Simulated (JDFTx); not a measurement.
## Run report: Zn, geometry relaxation (part 2 of 2)

The same run, continued: Zn (P6₃/mmc, 2 atoms in the cell); Kohn-Sham DFT of a periodic cell, PBE, SPMS-PBE-1.0, no spin polarisation (JDFTx 1.7.0 (patched build)); cutoff 1360.57 eV, 6×6×3 k-mesh, fermi-dirac of 0.05 eV. The structure derives from an entry of the Crystallography Open Database.

Geometry of the input (Å; fractional positions):
```
2.6700  0.0000  0.0000
-1.3350  2.3123  0.0000
0.0000  0.0000  4.9660
Zn 0.6667  0.3333  0.7500
Zn 0.3333  0.6667  0.2500
```

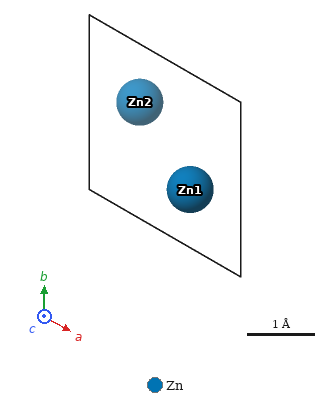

Fig. 1: The geometry at step 3 of the log (ball-and-stick view of the cell of the calculation, along the c axis; atoms are numbered from 1 in the order of the input).

## What the program printed, continued
```
-------------------------------------
     Etot =     -390.7366910199991707
       TS =        0.0002147248336601
-------------------------------------
        F =     -390.7369057448328249

LatticeMinimize: Iter:   1  F: -390.736905744832825  |grad|_K:  4.915e-03  alpha:  7.000e+00  linmin: -9.988e-01

#--- Lowdin population analysis ---
# oxidation-state Zn +0.557 +0.557

-------- Electronic minimization -----------
Will mix electronic density at each iteration.
	FillingsUpdate:  mu: +0.602151622  nElectrons: 40.000000
	FillingsUpdate:  mu: +0.604879197  nElectrons: 40.000000
SCF: Cycle:  0   F: -390.737231148465412   dF: -1.095e-03   |Residual|: 3.239e-03   |deigs|: 5.372e-04
	FillingsUpdate:  mu: +0.604877980  nElectrons: 40.000000
SCF: Cycle:  1   F: -390.737233710171097   dF: -2.562e-06   |Residual|: 1.750e-03   |deigs|: 1.224e-04
	FillingsUpdate:  mu: +0.604898617  nElectrons: 40.000000
SCF: Cycle:  2   F: -390.737234489409218   dF: -7.792e-07   |Residual|: 2.624e-04   |deigs|: 6.067e-05
	FillingsUpdate:  mu: +0.604909875  nElectrons: 40.000000
SCF: Cycle:  3   F: -390.737234549470429   dF: -6.006e-08   |Residual|: 7.716e-05   |deigs|: 6.184e-05
	FillingsUpdate:  mu: +0.604910027  nElectrons: 40.000000
SCF: Cycle:  4   F: -390.737234558452656   dF: -8.982e-09   |Residual|: 3.909e-05   |deigs|: 1.135e-05
	FillingsUpdate:  mu: +0.604910444  nElectrons: 40.000000
SCF: Cycle:  5   F: -390.737234560515503   dF: -2.063e-09   |Residual|: 3.533e-06   |deigs|: 8.083e-06
	FillingsUpdate:  mu: +0.604910406  nElectrons: 40.000000
SCF: Cycle:  6   F: -390.737234560975878   dF: -4.604e-10   |Residual|: 3.074e-06   |deigs|: 6.288e-06
	FillingsUpdate:  mu: +0.604910430  nElectrons: 40.000000
SCF: Cycle:  7   F: -390.737234561073251   dF: -9.737e-11   |Residual|: 1.167e-06   |deigs|: 1.123e-05
SCF: Converged (|Delta E|<1.000000e-09 for 2 iters).

Setting wave functions to eigenvectors of Hamiltonian
# Lattice vectors:
R =
[      4.97076     -2.48538            0  ]
[            0       4.3048            0  ]
[            0            0      9.61285  ]
unit cell volume = 205.697

# Strain tensor in Cartesian coordinates:
[   -0.0148275            0            0  ]
[            0   -0.0148275            0  ]
[            0            0    0.0243456  ]

# Stress tensor in Cartesian coordinates [Eh/a0^3]:
[ -1.85512e-05            0            0  ]
[            0 -1.85512e-05            0  ]
[            0            0 -1.48782e-05  ]

# Ionic positions in lattice coordinates:
ion Zn   0.666666666666667   0.333333333333333   0.750000000000000 1
ion Zn   0.333333333333333   0.666666666666667   0.250000000000000 1

# Forces in Cartesian coordinates:
force Zn   0.000000000000000   0.000000000000000  -0.000000000000000 1
force Zn   0.000000000000000   0.000000000000000  -0.000000000000000 1

# Energy components:
   Eewald =     -245.3987507129741914
       EH =      118.7132284371153617
     Eloc =     -242.7376610076462953
      Enl =     -142.0046676318391121
      Exc =      -40.7903192507222982
 Exc_core =        3.7454344879273425
       KE =      157.7356975811807160
-------------------------------------
     Etot =     -390.7370380969584858
       TS =        0.0001964641147824
-------------------------------------
        F =     -390.7372345610732509

LatticeMinimize: Iter:   2  F: -390.737234561073251  |grad|_K:  1.049e-03  alpha:  1.000e+00  linmin:  1.848e-01

#--- Lowdin population analysis ---
# oxidation-state Zn +0.561 +0.561

-------- Electronic minimization -----------
Will mix electronic density at each iteration.
	FillingsUpdate:  mu: +0.604910430  nElectrons: 40.000000
	FillingsUpdate:  mu: +0.598852210  nElectrons: 40.000000
SCF: Cycle:  0   F: -390.737244179313791   dF: -3.499e-05   |Residual|: 1.381e-03   |deigs|: 1.938e-05
	FillingsUpdate:  mu: +0.598901031  nElectrons: 40.000000
SCF: Cycle:  1   F: -390.737245431667588   dF: -1.252e-06   |Residual|: 2.779e-04   |deigs|: 3.270e-04
	FillingsUpdate:  mu: +0.598914674  nElectrons: 40.000000
SCF: Cycle:  2   F: -390.737245532377301   dF: -1.007e-07   |Residual|: 1.178e-04   |deigs|: 8.131e-05
	FillingsUpdate:  mu: +0.598911604  nElectrons: 40.000000
SCF: Cycle:  3   F: -390.737245541297284   dF: -8.920e-09   |Residual|: 8.281e-05   |deigs|: 4.034e-05
	FillingsUpdate:  mu: +0.598913919  nElectrons: 40.000000
SCF: Cycle:  4   F: -390.737245546328268   dF: -5.031e-09   |Residual|: 1.697e-05   |deigs|: 1.744e-05
	FillingsUpdate:  mu: +0.598913905  nElectrons: 40.000000
SCF: Cycle:  5   F: -390.737245546715030   dF: -3.868e-10   |Residual|: 1.646e-05   |deigs|: 5.520e-07
	FillingsUpdate:  mu: +0.598914818  nElectrons: 40.000000
SCF: Cycle:  6   F: -390.737245546153247   dF: +5.618e-10   |Residual|: 3.846e-05   |deigs|: 6.696e-06
	FillingsUpdate:  mu: +0.598912305  nElectrons: 40.000000
SCF: Cycle:  7   F: -390.737245545601752   dF: +5.515e-10   |Residual|: 4.742e-05   |deigs|: 1.901e-05
	FillingsUpdate:  mu: +0.598912038  nElectrons: 40.000000
SCF: Cycle:  8   F: -390.737245545103860   dF: +4.979e-10   |Residual|: 5.791e-05   |deigs|: 2.372e-06
	FillingsUpdate:  mu: +0.598912214  nElectrons: 40.000000
SCF: Cycle:  9   F: -390.737245545163148   dF: -5.929e-11   |Residual|: 5.489e-05   |deigs|: 1.380e-06
	FillingsUpdate:  mu: +0.598913188  nElectrons: 40.000000
SCF: Cycle: 10   F: -390.737245546493796   dF: -1.331e-09   |Residual|: 2.234e-05   |deigs|: 1.426e-05
	FillingsUpdate:  mu: +0.598913289  nElectrons: 40.000000
SCF: Cycle: 11   F: -390.737245546582528   dF: -8.873e-11   |Residual|: 1.881e-05   |deigs|: 1.860e-05
	FillingsUpdate:  mu: +0.598913293  nElectrons: 40.000000
SCF: Cycle: 12   F: -390.737245546610438   dF: -2.791e-11   |Residual|: 1.806e-05   |deigs|: 3.361e-06
SCF: Converged (|Delta E|<1.000000e-09 for 2 iters).

Setting wave functions to eigenvectors of Hamiltonian
# Lattice vectors:
R =
[       4.9853     -2.49265            0  ]
[            0       4.3174            0  ]
[            0            0      9.63647  ]
unit cell volume = 207.411

# Strain tensor in Cartesian coordinates:
[   -0.0119445            0            0  ]
[            0   -0.0119445            0  ]
[            0            0    0.0268624  ]

# Stress tensor in Cartesian coordinates [Eh/a0^3]:
[  7.03943e-06            0            0  ]
[            0  7.03943e-06            0  ]
[            0            0   1.6733e-06  ]

# Ionic positions in lattice coordinates:
ion Zn   0.666666666666667   0.333333333333333   0.750000000000000 1
ion Zn   0.333333333333333   0.666666666666667   0.250000000000000 1

# Forces in Cartesian coordinates:
force Zn   0.000000000000000   0.000000000000000  -0.000000000000000 1
force Zn  -0.000000000000000  -0.000000000000000  -0.000000000000000 1

# Energy components:
   Eewald =     -244.7280071833106376
       EH =      119.1672364295274491
     Eloc =     -243.8597625892398923
      Enl =     -142.0075327380548629
      Exc =      -40.7872733049137537
 Exc_core =        3.7454345919684453
       KE =      157.7328604963741157
-------------------------------------
     Etot =     -390.7370442976491631
       TS =        0.0002012489612623
-------------------------------------
        F =     -390.7372455466104384

LatticeMinimize: Iter:   3  F: -390.737245546610438  |grad|_K:  3.540e-04  alpha:  1.000e+00  linmin:  9.326e-01

#--- Lowdin population analysis ---
# oxidation-state Zn +0.559 +0.559

-------- Electronic minimization -----------
Will mix electronic density at each iteration.
	FillingsUpdate:  mu: +0.598913293  nElectrons: 40.000000
	FillingsUpdate:  mu: +0.600273365  nElectrons: 40.000000
SCF: Cycle:  0   F: -390.737246385205424   dF: -2.193e-06   |Residual|: 3.115e-04   |deigs|: 3.163e-06
	FillingsUpdate:  mu: +0.600262467  nElectrons: 40.000000
SCF: Cycle:  1   F: -390.737246470851744   dF: -8.565e-08   |Residual|: 8.434e-05   |deigs|: 7.230e-05
	FillingsUpdate:  mu: +0.600258674  nElectrons: 40.000000
SCF: Cycle:  2   F: -390.737246479294072   dF: -8.442e-09   |Residual|: 3.658e-05   |deigs|: 2.506e-05
	FillingsUpdate:  mu: +0.600259509  nElectrons: 40.000000
SCF: Cycle:  3   F: -390.737246480387000   dF: -1.093e-09   |Residual|: 1.649e-05   |deigs|: 7.503e-06
	FillingsUpdate:  mu: +0.600260067  nElectrons: 40.000000
SCF: Cycle:  4   F: -390.737246480361819   dF: +2.518e-11   |Residual|: 1.610e-05   |deigs|: 6.826e-06
	FillingsUpdate:  mu: +0.600259651  nElectrons: 40.000000
SCF: Cycle:  5   F: -390.737246480503927   dF: -1.421e-10   |Residual|: 4.002e-06   |deigs|: 7.179e-05
	FillingsUpdate:  mu: +0.600259622  nElectrons: 40.000000
SCF: Cycle:  6   F: -390.737246480512965   dF: -9.038e-12   |Residual|: 1.239e-06   |deigs|: 7.549e-05
SCF: Converged (|Delta E|<1.000000e-09 for 2 iters).

Setting wave functions to eigenvectors of Hamiltonian
# Lattice vectors:
R =
[      4.98124     -2.49062            0  ]
[            0      4.31388            0  ]
[            0            0      9.63448  ]
unit cell volume = 207.031

# Strain tensor in Cartesian coordinates:
[   -0.0127486            0            0  ]
[            0   -0.0127486            0  ]
[            0            0    0.0266509  ]

# Stress tensor in Cartesian coordinates [Eh/a0^3]:
[ -4.47922e-07            0            0  ]
[            0 -4.47922e-07            0  ]
[            0            0 -1.44182e-06  ]

# Ionic positions in lattice coordinates:
ion Zn   0.666666666666667   0.333333333333333   0.750000000000000 1
ion Zn   0.333333333333333   0.666666666666667   0.250000000000000 1

# Forces in Cartesian coordinates:
force Zn  -0.000000000000000  -0.000000000000000   0.000000000000000 1
force Zn   0.000000000000000   0.000000000000000  -0.000000000000000 1

# Energy components:
   Eewald =     -244.8684255192309251
       EH =      119.0737517780075052
     Eloc =     -243.6264414816196506
      Enl =     -142.0066534569560019
      Exc =      -40.7879323657229165
 Exc_core =        3.7454345612545858
       KE =      157.7332216391196766
-------------------------------------
     Etot =     -390.7370448451477500
       TS =        0.0002016353651984
-------------------------------------
        F =     -390.7372464805129653

LatticeMinimize: Iter:   4  F: -390.737246480512965  |grad|_K:  5.513e-05  alpha:  1.000e+00  linmin:  5.572e-01

#--- Lowdin population analysis ---
# oxidation-state Zn +0.560 +0.560

-------- Electronic minimization -----------
Will mix electronic density at each iteration.
	FillingsUpdate:  mu: +0.600259622  nElectrons: 40.000000
	FillingsUpdate:  mu: +0.600092795  nElectrons: 40.000000
SCF: Cycle:  0   F: -390.737246513285811   dF: -4.145e-08   |Residual|: 2.859e-05   |deigs|: 1.302e-05
	FillingsUpdate:  mu: +0.600093896  nElectrons: 40.000000
SCF: Cycle:  1   F: -390.737246515354911   dF: -2.069e-09   |Residual|: 1.781e-05   |deigs|: 9.712e-06
	FillingsUpdate:  mu: +0.600095343  nElectrons: 40.000000
SCF: Cycle:  2   F: -390.737246515602692   dF: -2.478e-10   |Residual|: 1.146e-05   |deigs|: 1.180e-05
	FillingsUpdate:  mu: +0.600095022  nElectrons: 40.000000
SCF: Cycle:  3   F: -390.737246515671586   dF: -6.889e-11   |Residual|: 5.074e-06   |deigs|: 1.033e-05
SCF: Converged (|Delta E|<1.000000e-09 for 2 iters).

Setting wave functions to eigenvectors of Hamiltonian
# Lattice vectors:
R =
[      4.98146     -2.49073            0  ]
[            0      4.31407            0  ]
[            0            0      9.63593  ]
unit cell volume = 207.08

# Strain tensor in Cartesian coordinates:
[   -0.0127057            0            0  ]
[            0   -0.0127057            0  ]
[            0            0    0.0268055  ]

# Stress tensor in Cartesian coordinates [Eh/a0^3]:
[ -1.74466e-07            0            0  ]
[            0 -1.74466e-07            0  ]
[            0            0 -8.82759e-07  ]

# Ionic positions in lattice coordinates:
ion Zn   0.666666666666667   0.333333333333333   0.750000000000000 1
ion Zn   0.333333333333333   0.666666666666667   0.250000000000000 1

# Forces in Cartesian coordinates:
force Zn   0.000000000000000   0.000000000000000  -0.000000000000000 1
force Zn  -0.000000000000000   0.000000000000000   0.000000000000000 1

# Energy components:
   Eewald =     -244.8474069763981049
       EH =      119.0883867400312397
     Eloc =     -243.6620200305871720
      Enl =     -142.0066805622272739
      Exc =      -40.7878437428804048
 Exc_core =        3.7454345620602858
       KE =      157.7330856736523117
-------------------------------------
     Etot =     -390.7370443363491859
       TS =        0.0002021793223782
-------------------------------------
        F =     -390.7372465156715862

LatticeMinimize: Iter:   5  F: -390.737246515671586  |grad|_K:  3.209e-05  alpha:  1.000e+00  linmin: -9.933e-01
LatticeMinimize: Converged (|Delta F|<1.000000e-06 for 2 iters).

#--- Lowdin population analysis ---
# oxidation-state Zn +0.560 +0.560

Dumping 'run.eigStats' ...
	eMin: -4.067583 at state 0 ( [ +0.000000 +0.000000 +0.000000 ] spin 0 )
	HOMO: +0.597793 at state 12 ( [ +0.333333 +0.333333 +0.000000 ] spin 0 )
	mu  : +0.600095
	LUMO: +0.606903 at state 10 ( [ +0.166667 +0.333333 +0.000000 ] spin 0 )
	eMax: +1.308134 at state 1 ( [ +0.000000 +0.000000 +0.333333 ] spin 0 )
	HOMO-LUMO gap: +0.009110
	Optical gap  : +0.088113 at state 7 ( [ +0.000000 +0.500000 +0.333333 ] spin 0 )
Done!
```

## Trajectory as extended XYZ (Å, eV, eV/Å), 6 frames, from step=0 to step=5
```
2
Lattice="2.6700 0.0000 0.0000 -1.3350 2.3123 0.0000 0.0000 0.0000 4.9660" Properties=species:S:1:pos:R:3:forces:R:3 step=0 energy=-10632.48607
Zn    1.3350    0.7708    3.7245    0.0000   0.0000   0.0000
Zn    0.0000    1.5415    1.2415    0.0000   0.0000   0.0000
2
Lattice="2.6603 0.0000 0.0000 -1.3302 2.3039 0.0000 0.0000 0.0000 4.9930" Properties=species:S:1:pos:R:3:forces:R:3 step=1 energy=-10632.49286
Zn    1.3302    0.7680    3.7448    0.0000   0.0000   0.0000
Zn    0.0000    1.5359    1.2483    0.0000   0.0000   0.0000
2
Lattice="2.6304 0.0000 0.0000 -1.3152 2.2780 0.0000 0.0000 0.0000 5.0869" Properties=species:S:1:pos:R:3:forces:R:3 step=2 energy=-10632.50181
Zn    1.3152    0.7593    3.8152    0.0000   0.0000   0.0000
Zn    0.0000    1.5187    1.2717    0.0000   0.0000   0.0000
2
Lattice="2.6381 0.0000 0.0000 -1.3191 2.2847 0.0000 0.0000 0.0000 5.0994" Properties=species:S:1:pos:R:3:forces:R:3 step=3 energy=-10632.50211
Zn    1.3191    0.7616    3.8246    0.0000   0.0000   0.0000
Zn    0.0000    1.5231    1.2749    0.0000   0.0000   0.0000
2
Lattice="2.6360 0.0000 0.0000 -1.3180 2.2828 0.0000 0.0000 0.0000 5.0983" Properties=species:S:1:pos:R:3:forces:R:3 step=4 energy=-10632.50213
Zn    1.3180    0.7609    3.8238    0.0000   0.0000   0.0000
Zn    0.0000    1.5219    1.2746    0.0000   0.0000   0.0000
2
Lattice="2.6361 0.0000 0.0000 -1.3180 2.2829 0.0000 0.0000 0.0000 5.0991" Properties=species:S:1:pos:R:3:forces:R:3 step=5 energy=-10632.50214
Zn    1.3180    0.7610    3.8243    0.0000   0.0000   0.0000
Zn    0.0000    1.5219    1.2748    0.0000   0.0000   0.0000
```

## Summary

```csv
quantity,value
outcome,converged
space group (tolerance 0.01 Å),P6₃/mmc (194)
electrons treated,40
free energy,−10632.5021 eV
Fermi energy,16.329 eV
gap on the k-point mesh,none (metallic)
pressure,0.01 GPa
final volume,30.69 Å³
largest force (length of the vector) at the end,under 0.001 eV/Å
final cell,"a = 2.636 Å, b = 2.636 Å, c = 5.099 Å, α = 90.00°, β = 90.00°, γ = 120.00°"
hardware,"1 thread of Intel Xeon @ 2.50GHz (Skylake/Cascade Lake), 32 GiB of memory available, shared host"
```

Points of doubt noted for this run: coarse mesh.
